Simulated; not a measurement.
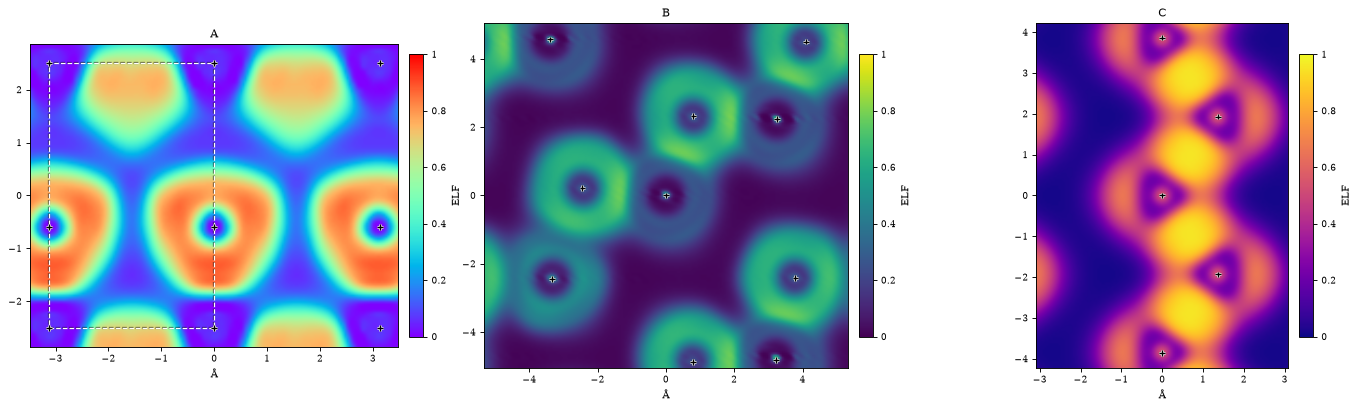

The electron localisation function of 3 systems, each on a plane through atoms (crosses mark nuclei in the plane).

All numbers below come from an electronic-structure code, DFT PBE, scalar-relativistic, plane waves, PAW.

System 1: Si, the (101) plane of the conventional cell. Space group Fd-3m.

```yaml
crystal:
  lattice:
    - [5.46968, 0.00000, 0.00000]
    - [0.00000, 5.46968, 0.00000]
    - [0.00000, 0.00000, 5.46968]
  atoms:
    - { symbol: Si, position: [0.25000, 0.25000, 0.25000] }
    - { symbol: Si, position: [0.75000, 0.75000, 0.25000] }
    - { symbol: Si, position: [0.75000, 0.25000, 0.75000] }
    - { symbol: Si, position: [0.25000, 0.75000, 0.75000] }
    - { symbol: Si, position: [0.00000, 0.00000, 0.00000] }
    - { symbol: Si, position: [0.50000, 0.50000, 0.00000] }
    - { symbol: Si, position: [0.50000, 0.00000, 0.50000] }
    - { symbol: Si, position: [0.00000, 0.50000, 0.50000] }
```

System 2: AlN, the (100) plane of the conventional cell. Space group P6₃mc.

```cif
data_structure
_symmetry_space_group_name_H-M 'P 1'
_symmetry_Int_Tables_number 1
_cell_length_a 3.1302
_cell_length_b 3.1302
_cell_length_c 5.0180
_cell_angle_alpha 90.000
_cell_angle_beta 90.000
_cell_angle_gamma 120.000
_cell_volume 42.58
loop_
_atom_site_label
_atom_site_type_symbol
_atom_site_fract_x
_atom_site_fract_y
_atom_site_fract_z
_atom_site_occupancy
Al1 Al 0.33333 0.66667 0.99923 1
Al2 Al 0.66667 0.33333 0.49923 1
N1 N 0.33333 0.66667 0.38077 1
N2 N 0.66667 0.33333 0.88077 1
```

System 3: Ga14BiAs17 (cell with a defect), the (11̄0) plane of the calculation cell. 

```yaml
crystal:
  lattice:
    - [5.74538, -5.74538, 5.74538]
    - [-5.74538, 5.74538, 5.74538]
    - [-5.74538, -5.74538, -5.74538]
  atoms:
    - { symbol: As, position: [0.24465, 0.24922, 0.50476] }
    - { symbol: Bi, position: [0.49443, 0.24914, 0.25049] }
    - { symbol: Ga, position: [0.75322, 0.24916, 0.99539] }
    - { symbol: Ga, position: [0.00779, 0.50583, 0.50265] }
    - { symbol: Ga, position: [0.24493, 0.50786, 0.24892] }
    - { symbol: Ga, position: [0.99875, 0.24912, 0.75066] }
    - { symbol: Ga, position: [0.75502, 0.75709, 0.50474] }
    - { symbol: Ga, position: [0.50236, 0.50553, 0.99955] }
    - { symbol: Ga, position: [0.75822, 0.50625, 0.76033] }
    - { symbol: Ga, position: [0.99605, 0.74412, 0.24678] }
    - { symbol: Ga, position: [0.50104, 0.99202, 0.50317] }
    - { symbol: Ga, position: [0.24709, 0.74118, 0.99683] }
    - { symbol: Ga, position: [0.75117, 0.99243, 0.24595] }
    - { symbol: Ga, position: [0.50112, 0.75424, 0.75183] }
    - { symbol: Ga, position: [0.98608, 0.99022, 0.99007] }
    - { symbol: Ga, position: [0.24598, 0.99281, 0.74322] }
    - { symbol: As, position: [0.24590, 0.97955, 0.49315] }
    - { symbol: As, position: [0.49978, 0.96866, 0.24934] }
    - { symbol: As, position: [0.74506, 0.99957, 0.99772] }
    - { symbol: As, position: [0.98477, 0.24915, 0.49849] }
    - { symbol: As, position: [0.20756, 0.24903, 0.24147] }
    - { symbol: As, position: [0.00257, 0.00332, 0.75144] }
    - { symbol: As, position: [0.78021, 0.52963, 0.52983] }
    - { symbol: As, position: [0.49944, 0.24919, 0.96965] }
    - { symbol: As, position: [0.75017, 0.24912, 0.74690] }
    - { symbol: As, position: [0.99465, 0.49876, 0.24734] }
    - { symbol: As, position: [0.50129, 0.74513, 0.50175] }
    - { symbol: As, position: [0.24838, 0.49492, 0.99723] }
    - { symbol: As, position: [0.75266, 0.74797, 0.25244] }
    - { symbol: As, position: [0.51567, 0.51894, 0.76289] }
    - { symbol: As, position: [0.00532, 0.75309, 0.00576] }
    - { symbol: As, position: [0.25383, 0.75031, 0.75360] }
```

### Match each panel to its system.

Panel A is system 2, AlN: the plane holds Al and N. Al–N (1.91 Å): the ELF peaks at about 0.90 in the valence shell of N, 0.7 Å from its nucleus, and is about 0.85 at the midpoint. Panel B is system 3, Ga14BiAs17: the plane holds Bi, Ga and As. Ga–As (2.45 Å): the ELF peaks at about 0.75 between the atoms, as expected for a covalent bond. Panel C is system 1, Si: the plane holds Si. Si–Si (2.37 Å): the ELF peaks at about 0.95 between the atoms: a covalent bond.

Wall-clock times: PBE cell relaxation (2 runs, 2 to 4 atoms), 1.9 to 24 s each on 1 to 2 threads; PBE relaxation (32 atoms), 2.1 min on 8 threads. They ran on various AMD EPYC and Arm Neoverse processors. Launch command of the longest: `dft run input.yaml --threads 8 --pin off --max-ram 22528MiB --backend cpu --events-out ev --progress --plain --runs-dir out`. The times give a sense of scale, and aren't a controlled comparison. The hosts were shared, so the times are rough. The program was a development build.
